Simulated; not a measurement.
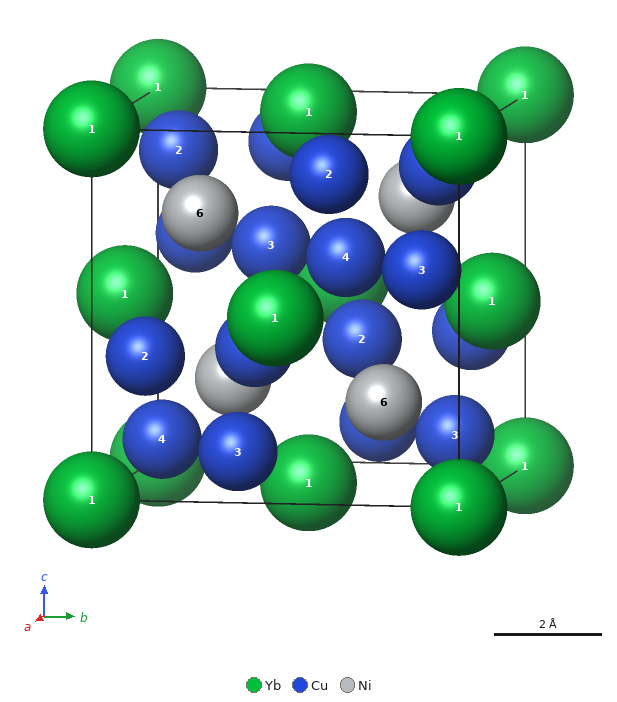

Fig. 1: The structure (spheres-only view of the cell 4 times as large as that of the calculation, set on its symmetry axes, seen slightly off an axis; atoms are numbered from 1 in the order of the input).

**Run report: YbCu4Ni, band-structure calculation**

The run: band-structure calculation of YbCu4Ni (F-43m, 6 atoms in the cell). Method and program: DFT PBE+U, scalar-relativistic, plane waves, PAW, Ueff = 6 eV on Yb f, spin-polarised.

The structure derives from a Materials Project entry. Figures and captions count atoms from 1; the log counts them from 0 in places.

**Log**
```
Warning: checkpoint.read: spin seed differs: saved 0da9739ec414…, current f7e6520d0518…; the loaded state replaces the seed-built initial guess (but the starting_ns of a DFT+U solve that opens without the state's occupation matrices), so the run may converge into the producing seed's basin, or, where the symmetry group that follows from this deck's starting moments and starting_ns does not hold the saved magnetisation, lose that magnetisation at its first build. Where atoms have moved since the state was saved, this difference can also decide whether moments are moved with them. A self-consistent run of this deck without the state starts from its starting moments and, under a DFT+U term, its starting_ns
Yb: projections on atomic orbitals take those of the free atom [Kr 4d10] 4f14 5s2 5p6 5d0 6s2, of charge +0.00 (hamiltonian.pseudopotentials.projection_atoms); the dataset's partial waves leave at most 1.5e-4 of an orbital's norm unspanned inside its sphere
Cu: projections on atomic orbitals take those of the free atom [Ne] 3s2 3p6 3d10 4s1, of charge +0.00 (hamiltonian.pseudopotentials.projection_atoms); the dataset's partial waves leave at most 2.0e-6 of an orbital's norm unspanned inside its sphere
Ni: projections on atomic orbitals take those of the free atom [Ne] 3s2 3p6 3d8 4s2, of charge +0.00 (hamiltonian.pseudopotentials.projection_atoms); the dataset's partial waves leave at most 1.6e-6 of an orbital's norm unspanned inside its sphere
scf.n_extra_bands = 34 over 59 filled bands (N_el = 118.0): the run solves 93 bands
Engine: dft, x86_64-unknown-linux-gnu
Pseudopotentials: kind: paw
Pseudopotential: Yb, paw, valence charge 24, recommended cutoff 420 eV (normal), Yb.paw
Pseudopotential: Cu, paw, valence charge 19, recommended cutoff 420 eV (normal), Cu.paw
Pseudopotential: Ni, paw, valence charge 18, recommended cutoff 420 eV (normal), Ni.paw
Functional definition: PBE
  parameter kappa = 0.804
  parameter beta = 0.06672455060314922
  exchange = pbe_x(kappa = kappa, mu = beta*pi^2/3)
  correlation = pbe_c(beta = beta)
Crystal: 6 atoms, lattice volume = 86.792 Å³
Basis set: ecut = 420 eV, 1687 PW (Γ), exchange–correlation on 72×72×72 points (8 copies of the dense FFT grid, shifted against one another)
Bands: 93, of which v1, the nominal top of the filled ones, is band 59 counted from 1 (58 counted from 0)
Symmetry: 24 space group operations
Space group: F-43m (ITA 216), of the structure as read, at distance tolerance 4.4e-5 Å
Magnetic group: BNS 216.74 (UNI 1576), of the structure as read, at distance tolerance 4.4e-5 Å
k-points: 47 of 1000 (time reversal used)
Non-local potential: Yb, projectors of the file, l = 0: 3, l = 1: 2, l = 2: 2, l = 3: 3
Non-local potential: Cu, projectors of the file, l = 0: 3, l = 1: 2, l = 2: 3, l = 3: 1
Non-local potential: Ni, projectors of the file, l = 0: 3, l = 1: 2, l = 2: 3, l = 3: 1
PAW form: soft (Blöchl's): semilocal exchange-correlation on the pseudo side does not see the compensation charge
PAW one-centre angular grid: Yb, 590 points (default); XC on 64 Gauss nodes
PAW one-centre angular grid: Cu, 590 points (default); XC on 64 Gauss nodes
PAW one-centre angular grid: Ni, 590 points (default); XC on 64 Gauss nodes
Initial density: read from a saved state, or passed on in memory by an earlier SCF of this step, an earlier step, the calling program or the single point that the run made first
Stability of the state it starts from, as read at its close in the collinear treatment: not read, because at the end of the SCF the Hubbard occupations were still held fixed (held_rows); its run was given moments
Starting moments: Σ|m| = 0.05 μB on 1 of 6 sites; this step starts from the density that it was given
Initial wavefunctions: pseudopotential atomic-orbital guess
Functional: x = pbe(κ = 0.804, μ = 0.2195149727645171), c = pbe(β = 0.06672455060314922)
iter 1 solved again at ethr=2.72e-9 eV; its pass at ethr=3.10e-3 eV (dr2=3.21e-6 eV) is discarded
SCF iter   1: F=—  HF=-46135.326701 eV  |F-HF|=—  |Δ(HF+E_count)|=         —  Δρ=1.98e-7 (↑1.98e-7 ↓1.64e-7)  dr2=1.14e-10  dr2_m=1.14e-12  M=-0.000 μB ∫|m|=0.000 μB  β_m=0.30  ethr=2.72e-9  ⟨swp⟩=7.1  Hψ=86150  notcnv=0  defer=10
preconditioner: auto → Kerker (q_TF=auto, 2.872 Å⁻¹)  [metal: Δε(μ)=0.022 eV  Ē_g=17.192 eV  σ=0.050 eV  W_gap=0.24  n_scr=26 (ndim 8)  ℏωp=34.7 eV  f_vac=0.000  D(μ)=4.17/eV (n_scr^D=26)]
spin=Collinear: Kerker preconditioning applied to the charge; magnetization (m = ρ↑ − ρ↓) channel mixes plain (no charge-response kernel on spin).
SCF iter   2: F=-46135.326699 eV  HF=-46135.326699 eV  |F-HF|=5.82e-11  |Δ(HF+E_count)|=   2.83e-6  Δρ=1.89e-7 (↑1.38e-7 ↓1.89e-7)  dr2=9.57e-11  dr2_m=1.46e-12  M=-0.000 μB ∫|m|=0.000 μB  ethr=1.00e-12  ⟨swp⟩=10.2  Hψ=32790  notcnv=0
WARN: the starting moments were not kept: the SCF closed with an absolute magnetisation of 3.1e-6 μB, where they sum to 0.05 μB in size (1 site). That is at most 0.1 of that sum. Measured as dr2_m measures the in/out step, that magnetisation stands 1.6e-11 eV from none, at or under the dr2_threshold of 1.0e-7 eV: it is no larger than a step whose dr2_m would equal this threshold. The system may hold no moment; this SCF shows only that its start led to no more than that. This SCF took its magnetisation from a saved state (the deck's checkpoint.read, a session's seed or a resume), or from the single point or search that the run made first, and not from the starting moments. Where the run's atoms have moved since that state, how it is taken is a key of its own (checkpoint.density_extrapolation: follow_atoms, where typed, takes the whole of its magnetisation to them with its atoms, but for some exceptions; the density_extrapolation keyword of a session's seed is the same key). To be rid of a resumed run's state, run its deck in a fresh run directory. To be rid of the state of a single point that the run made first, give starting moments in the input or, where a deck that gives them still makes one, type scf.lower_state_search: off. To try another start, run it without that state.
SCF 1 converged in 2 iterations: F = -46135.326699 eV  dr2 = 9.57e-11
  greatest PAW one-centre occupation: 1.001 electrons in one spin orbital (limit 2), on the Ni atom at site 5 (counted from 0), in its partial waves of l = 1
NSCF: frozen V_eff on 86 k-points
NSCF: frozen V_eff on 120 k-points
SCF converged after 2 iterations
Magnetization: -0.0000 μB (59.0000 up, 59.0000 down)
Absolute magnetization: 0.0000 μB (∫|ρ↑−ρ↓|, with the PAW one-centre terms)
Spin contamination: 0.0000 ħ² per cell (⟨S²⟩ above its minimum at these occupations)
Per-site moments (μB) at R_I (Å): [(-2.268949171244211e-8, 1.2028963985851702), (-3.9594853301602354e-8, 1.015998428676765), (-3.9594852602314446e-8, 1.015998428676765), (-3.959485250200292e-8, 1.015998428676765), (-3.9594852988852114e-8, 1.015998428676765), (-2.416559773625164e-6, 1.2009763550432526)]
Free energy (F): -46135.326699 eV
Harris-Foulkes:  -46135.326699 eV  (|F-HF|=5.82e-11)
Internal energy: -46135.321480 eV  (E = F + TS)
E sigma→0 (E₀):  -46135.324089 eV
Entropy (-TS):   -0.005219 eV (-0.870 meV/atom)
Fermi energy:    15.547836 eV
--- Per-component energies (eV) ---
  E_band       = -1731.760231
  E_kinetic    = 1842.019825
  E_local      = -26166.146892  (includes V_loc(G=0)·N_el)
  E_nonlocal   = 2752.636557
  E_hartree    = 11442.691869
  E_xc         = -605.975432
  E_vxc        = -774.414106  (∫ρ·V_xc dr)
  E_hubbard    = 0.291758  (on-site DFT+U / exact-exchange correction)
  E_vhub       = -41.122756  (the Hubbard potential's part of the band-sum identity)
  E_paw        = -15642.826907  (= ΣΔE_a)
  E_vpaw       = -2230.118421  (= ΣTr[D̂ρ^β])
  E_aug_tail   = 0.001668  (compensation charges beyond the density's cutoff)
  E_ewald      = -19758.013927
  E_smearing   = -0.005219  (= −TS)
  E_closure    = 0.000000  (closes the sum)
  Σ components = -46135.326699   (vs F -46135.326699, Δ=0.00e0)
--- Forces (eV/Å), atoms counted from 1 ---
  atom   1  Yb     0.00000000    -0.00000000     0.00000000
  atom   2  Cu    -0.00382554    -0.00382554    -0.00382554
  atom   3  Cu    -0.00382554     0.00382554     0.00382554
  atom   4  Cu     0.00382554     0.00382554    -0.00382554
  atom   5  Cu     0.00382554    -0.00382554     0.00382554
  atom   6  Ni     0.00000000     0.00000000    -0.00000000
  max |Σ_I F_I| component: 2.08e-16 eV/Å
--- Stress (GPa, compression-positive) ---
        0.000602       0.000000       0.000000
        0.000000       0.000602      -0.000000
        0.000000      -0.000000       0.000602
  P = ⅓ Tr σ = 0.0006 GPa (0.006 kbar)
--- Band table (eV; the first three rows and the last of 94) ---
  k-point 0 ↑: bands = ["-97.1353", "-97.1218", "-97.1218", "-97.1218", "-86.6230", "-54.6179", "-54.5326", "-54.5326", "-54.5326", "-54.4903", "-54.4903", "-54.4618", "-54.4618", "-54.4618", "-54.4481", "-54.4481", "-54.4481", "-47.0402", "-47.0402", "-47.0402", "-34.1721", "-6.7395", "-6.7395", "-6.7395", "7.3682", "10.7276", "11.2334", "11.2334", "11.2334", "11.9265", "11.9265", "11.9673", "11.9673", "11.9673", "13.2149", "13.2149", "13.2149", "13.2246", "13.2246", "13.2246", "13.2753", "13.2753", "14.0108", "14.0334", "14.0334", "14.0334", "14.2078", "14.2078", "14.2078", "14.2390", "14.2390", "14.2390", "14.2755", "14.2755", "14.5438", "14.5438", "14.5438", "15.6539", "15.9060", "15.9060", "15.9060", "18.0776", "18.0776", "19.8305", "19.8700", "19.8700", "19.8700", "23.3975", "23.3975", "23.3975", "25.7560", "26.0272", "26.0272", "26.0272", "27.5290", "27.5290", "30.7453", "30.7453", "30.7453", "33.0227", "33.0227", "33.0227", "35.5436", "35.5436", "37.6119", "38.2034", "38.2034", "38.2034", "39.2307", "39.2307", "39.2307", "39.6204", "40.0092"]
  k-point 1 ↑: bands = ["-97.1351", "-97.1221", "-97.1218", "-97.1218", "-86.6229", "-54.6159", "-54.5328", "-54.5319", "-54.5319", "-54.4898", "-54.4898", "-54.4637", "-54.4621", "-54.4621", "-54.4490", "-54.4490", "-54.4481", "-47.0402", "-47.0402", "-47.0402", "-34.1720", "-6.7421", "-6.7397", "-6.7397", "7.4736", "10.7577", "11.2391", "11.2560", "11.2560", "11.9323", "11.9358", "11.9358", "11.9909", "11.9909", "13.1520", "13.1808", "13.1808", "13.2033", "13.2033", "13.2202", "13.2607", "13.2607", "13.8731", "13.8731", "13.9891", "14.0334", "14.1759", "14.1759", "14.1765", "14.2296", "14.2296", "14.2420", "14.3958", "14.3958", "14.4810", "14.6101", "14.6101", "15.1522", "15.9365", "15.9365", "16.1423", "18.0372", "18.0372", "19.7946", "20.0184", "20.0184", "20.4365", "22.8940", "23.3050", "23.3050", "25.9109", "25.9992", "25.9992", "26.8380", "27.5182", "27.5182", "30.7686", "30.7686", "30.8513", "32.1694", "32.8176", "32.8176", "35.9490", "35.9490", "37.5007", "37.9336", "37.9336", "38.3144", "38.7210", "38.7210", "38.7983", "39.1048", "39.5962"]
  k-point 2 ↑: bands = ["-97.1344", "-97.1227", "-97.1218", "-97.1218", "-86.6229", "-54.6105", "-54.5333", "-54.5300", "-54.5300", "-54.4885", "-54.4885", "-54.4685", "-54.4632", "-54.4632", "-54.4512", "-54.4512", "-54.4481", "-47.0402", "-47.0402", "-47.0402", "-34.1719", "-6.7488", "-6.7403", "-6.7403", "7.7818", "10.8220", "11.2639", "11.3191", "11.3191", "11.8357", "11.9608", "11.9608", "12.0656", "12.0656", "12.9721", "13.0526", "13.0526", "13.1426", "13.1426", "13.2089", "13.2451", "13.2451", "13.6113", "13.6113", "13.6917", "14.0334", "14.1011", "14.1441", "14.1441", "14.2348", "14.2348", "14.2496", "14.3154", "14.5438", "14.5438", "14.7116", "14.7116", "14.7219", "16.0253", "16.0253", "16.2585", "17.9874", "17.9874", "20.1367", "20.2976", "20.2976", "20.7715", "23.0460", "23.1393", "23.1393", "25.9591", "25.9591", "25.9886", "27.5962", "27.5962", "28.5586", "30.1954", "30.1954", "30.4753", "31.1666", "33.2581", "33.2581", "35.7736", "35.7736", "36.4197", "37.2395", "37.2395", "37.2558", "37.4378", "38.8549", "38.8549", "39.1369", "39.2202"]
  k-point 46 ↓: bands = ["-97.1293", "-97.1275", "-97.1217", "-97.1217", "-86.6227", "-54.5713", "-54.5620", "-54.5163", "-54.5157", "-54.4863", "-54.4834", "-54.4770", "-54.4750", "-54.4647", "-54.4626", "-54.4563", "-54.4563", "-47.0402", "-47.0402", "-47.0402", "-34.1716", "-6.7583", "-6.7528", "-6.7479", "10.1805", "10.3899", "11.2299", "11.6102", "11.9062", "11.9246", "11.9633", "12.0204", "12.0566", "12.2149", "12.3618", "12.3675", "12.5699", "12.5900", "12.6933", "12.7025", "12.9796", "13.0104", "13.1255", "13.1272", "13.4366", "13.4686", "14.0460", "14.0534", "14.1800", "14.1961", "14.2235", "14.2379", "14.2640", "14.2795", "14.4242", "14.8990", "14.9237", "14.9281", "15.0457", "15.1965", "17.3267", "18.6071", "18.8592", "19.3245", "20.3667", "21.4023", "23.0199", "23.7991", "24.6523", "24.6680", "25.0764", "25.4633", "27.4343", "27.9242", "28.1811", "28.7586", "29.0993", "29.3811", "30.3960", "30.9925", "31.4072", "32.3425", "32.7228", "32.7447", "33.6226", "35.1119", "35.9742", "36.9388", "37.1558", "38.2132", "39.2147", "39.8445", "40.4181"]
Occupation matrices written to [file]
--- Löwdin populations: 6 sites ---
  site symbol       q [e]    m [muB]
     0     Yb     25.0195     0.0000
     1     Cu     18.6348    -0.0000
     2     Cu     18.6348    -0.0000
     3     Cu     18.6348    -0.0000
     4     Cu     18.6348    -0.0000
     5     Ni     17.7637    -0.0000
  spilling = 0.005744 (of n_electrons = 118.000000)
--- Bader charges: 6 sites ---
  site symbol  charge [e]  shift [e]    m [muB]
     0     Yb      1.1998     0.0000     0.0000
     1     Cu     -0.2342     0.0000     0.0000
     2     Cu     -0.2342     0.0000     0.0000
     3     Cu     -0.2342     0.0000     0.0000
     4     Cu     -0.2342     0.0000     0.0000
     5     Ni     -0.2630     0.0000     0.0000
  estimated error of the sums over rays = 6.8e-4 e
--- Occupation matrices: 1 shell (run DFT+U table (all-electron-ortho-atomic); ε = 6.64e-4) ---
  Yb0 f_4F: site group Td (-43m)
  Yb0 f_4F up     Tr n = 6.9510  λ = 0.992 0.992 0.992 0.993 0.993 0.993 0.994  [3× z(x2-y2) 0.33 (T1 1.00) T1(1.00) | 3× z3 0.33 (T2 1.00) T2(1.00) | xyz 1.00 (A1 1.00) A1(1.00)]
  Yb0 f_4F dn     Tr n = 6.9510  λ = 0.992 0.992 0.992 0.993 0.993 0.993 0.994  [3× z(x2-y2) 0.33 (T1 1.00) T1(1.00) | 3× z3 0.33 (T2 1.00) T2(1.00) | xyz 1.00 (A1 1.00) A1(1.00)]
  Tr n, λ and their labels are of the run-group-symmetrised matrices; stabiliser: 48 of 48 elements of G0×{1,Θ} (closed), max defect 3.1e-8 at τ = 1.4e-4
```

**File populations.tsv**
```
# site	symbol	l	j	q_up	q_dn
# orbitals = lowdin
# n_electrons = 118.000000
# spilling = 0.005744
# projection_atom_Yb: [Kr 4d10] 4f14 5s2 5p6 5d0 6s2
# projection_atom_Cu: [Ne] 3s2 3p6 3d10 4s1
# projection_atom_Ni: [Ne] 3s2 3p6 3d8 4s2
0	Yb	0_5S	-	0.990634	0.990634
0	Yb	0_6S	-	0.394246	0.394246
0	Yb	1_5P	-	2.996343	2.996343
0	Yb	2_5D	-	1.173936	1.173936
0	Yb	3_4F	-	6.954611	6.954611
1	Cu	0_3S	-	0.994490	0.994490
1	Cu	0_4S	-	0.447879	0.447879
1	Cu	1_3P	-	2.998256	2.998256
1	Cu	2_3D	-	4.876755	4.876755
2	Cu	0_3S	-	0.994490	0.994490
2	Cu	0_4S	-	0.447879	0.447879
2	Cu	1_3P	-	2.998256	2.998256
2	Cu	2_3D	-	4.876755	4.876755
3	Cu	0_3S	-	0.994490	0.994490
3	Cu	0_4S	-	0.447879	0.447879
3	Cu	1_3P	-	2.998256	2.998256
3	Cu	2_3D	-	4.876755	4.876755
4	Cu	0_3S	-	0.994490	0.994490
4	Cu	0_4S	-	0.447879	0.447879
4	Cu	1_3P	-	2.998256	2.998256
4	Cu	2_3D	-	4.876755	4.876755
5	Ni	0_3S	-	0.994320	0.994320
5	Ni	0_4S	-	0.384146	0.384146
5	Ni	1_3P	-	2.997301	2.997301
5	Ni	2_3D	-	4.506058	4.506060
```

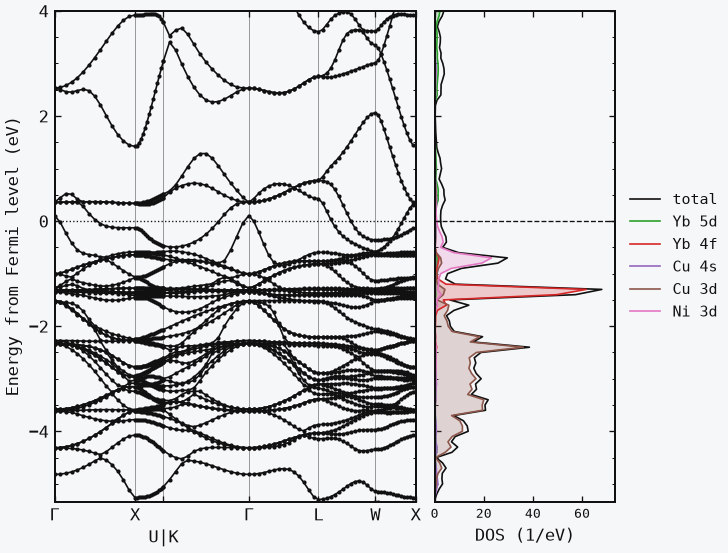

Fig. 2: Band structure along Γ–X–U|K–Γ–L–W–X and density of states (projected on Löwdin-orthogonalised atomic shells), with energies from the Fermi level. Bands cross the Fermi level: a metal at this level of theory.

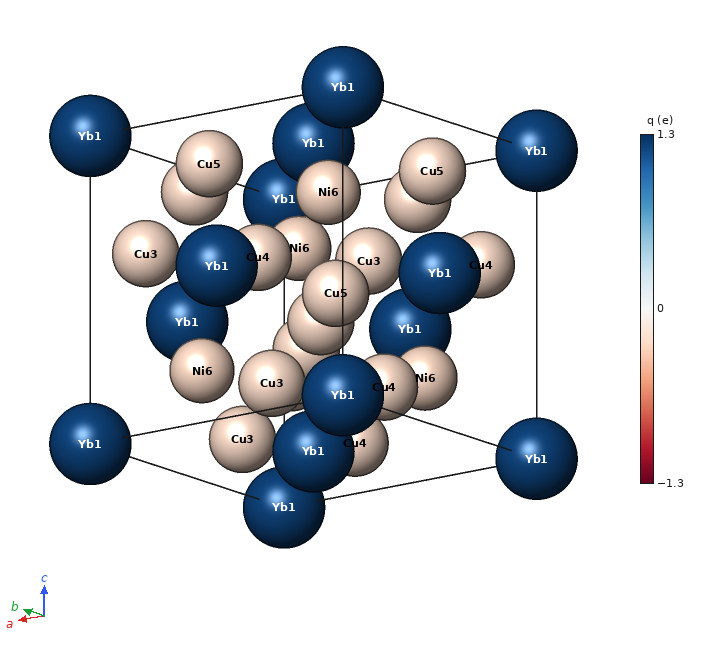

Fig. 3: Bader charges, as the colour of each atom (spheres-only view of the cell 4 times as large as that of the calculation, set on its symmetry axes, seen at an oblique angle; atoms are numbered from 1 in the order of the input). By element: Yb +1.20, Cu −0.23 and Ni −0.26 e.

This output came from the following input.

**The input**
```yaml
crystal:
  lattice:
    - [0.0, 3.514121249, 3.514121249]
    - [3.514121249, 0.0, 3.514121249]
    - [3.514121249, 3.514121249, 0.0]
  atoms:
    - { symbol: Yb, position: [0.0, 0.0, 0.0] }
    - { symbol: Cu, position: [0.3760982752, 0.3760982752, 0.3760982752] }
    - { symbol: Cu, position: [0.8717051745, 0.3760982752, 0.3760982752] }
    - { symbol: Cu, position: [0.3760982752, 0.3760982752, 0.8717051745] }
    - { symbol: Cu, position: [0.3760982752, 0.8717051745, 0.3760982752] }
    - { symbol: Ni, position: [0.75, 0.75, 0.75], spin: 0.05 }
basis:
  ecutwfc: 420
  ecutrho_ratio: 4
kpoints:
  mp_grid: { grid: [10, 10, 10] }
  band_path:
    path:
      - [[0.0, 0.0, 0.0], [-0.5, -0.5, 0.0], [-0.375, -0.375, 0.25]]
      - [[-0.375, 0.0, 0.375], [0.0, 0.0, 0.0], [0.0, 0.0, 0.5], [-0.5, -0.25, 0.25], [-0.5, -0.5, 0.0]]
    npoints: 14
hamiltonian:
  xc: pbe
  hubbard: { sites: [{ species: Yb, l: f, u_eff: 6.0 }] }
scf:
  occupations: { method: gaussian, width: 0.05 }
  lower_state_search: "off"
  n_extra_bands: 34
output:
  forces: true
  stress: true
  eigenvalues: true
  populations: true
  hubbard: { sites: [{ species: Yb, l: f }] }
  dos: { projected: true, de: 0.02, nscf_kmesh: { grid: [15, 15, 15] } }
  bader: true
magnetization:
  spin_polarized: true
checkpoint:
  read: start.run
  write: ck
  compress: false
  write_wavefunctions: false
  write_every: 100000
```

Launch command:
```bash
dft run input.yaml --threads 4 --pin off --max-ram 10240MiB --backend cpu --events-out ev --progress --plain --runs-dir out
```

**Results in brief**

- outcome: converged
- space group (tolerance 0.01 Å): F-43m (216)
- electrons treated: 118
- free energy: −46135.3267 eV
- Fermi energy: 15.548 eV
- gap on the k-point mesh: none (metallic)
- net moment of the cell: 0.00 μB
- integrated absolute moment: 0.00 μB
- pressure: 0.00 GPa
- largest force (length of the vector): 0.007 eV/Å
- hardware: 4 threads of AMD EPYC (Zen 5), 64 GiB of memory available, shared host
- wall time: 37 s (CPU time 2.4 min)
- peak memory: 1.8 GiB

**Remarks**

Warnings of the run: starting moments were lost or changed; no lower state was ruled out. DFT+U on an f shell has many self-consistent states, and spin–orbit coupling is left out here.
